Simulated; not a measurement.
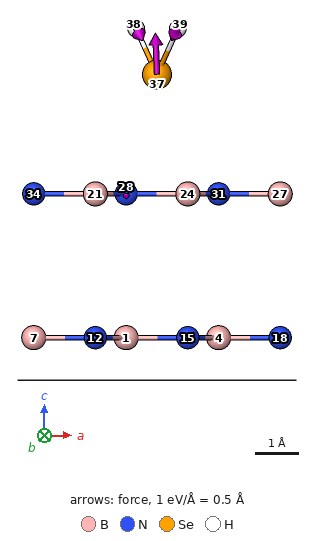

Starting geometry of a slab of composition B$_{18}$H$_{2}$SeN$_{18}$ (cut from the P6_3/mmc phase) with the computed forces as purple arrows. A ball-and-stick model of the cell of the calculation, outlined in the plane, without the vacuum (origin shifted), seen along the b axis.

Case: 1 H2Se a cell, donor, over a hollow B-N site. The slab is the (0 0 1) face of BN with H2Se on it. 18 atoms are held fixed.

Theory: DFT PBE+D3(BJ), scalar-relativistic, plane waves, PAW. (plane-wave cutoff 420 eV; k-point mesh 3 × 3 × 1; occupations gaussian; smearing width 0.05 eV; no spin polarisation; dipole correction; atoms relaxed in a fixed cell; force threshold 0.04 eV/Å; at most 100 steps)

Is this structure relaxed? If not, where do the atoms go?

It isn't relaxed: the largest force vector, on the Se atom, is 2.00 eV/Å. The final displacements have little in common with the starting forces (cosine between the two patterns 0.25). After 8 accepted moves (10 points after the start) the energy has fallen by 0.238 eV per cell of the calculation. The largest force component goes from 2 to 0.021 eV/Å. The line search rejected the trial step at point 7 of the run, counted from 0. 1 step only repeated the SCF at the same geometry. The forces were under the threshold at step 5 (counted from 0), but the run went on from there. The atom that moves furthest is the Se atom (0.66 Å at 29° to the normal (+c side)). Largest moves by element: Se 0.66 Å, H 0.60 Å, N 0.04 Å, B 0.03 Å. The cell doesn't change. Near-neighbour distances that change, for instance: H–Se 1.536 → 1.480 Å. Cost: 2.5 min on 4 threads of Intel(R) Xeon(R) 6975P-C (Granite Rapids) (shared host), peak memory 2.8 GiB.

Limits of the set-up: the periodic images lie only 7.5 Å apart, so the values are limited by the cell's size.
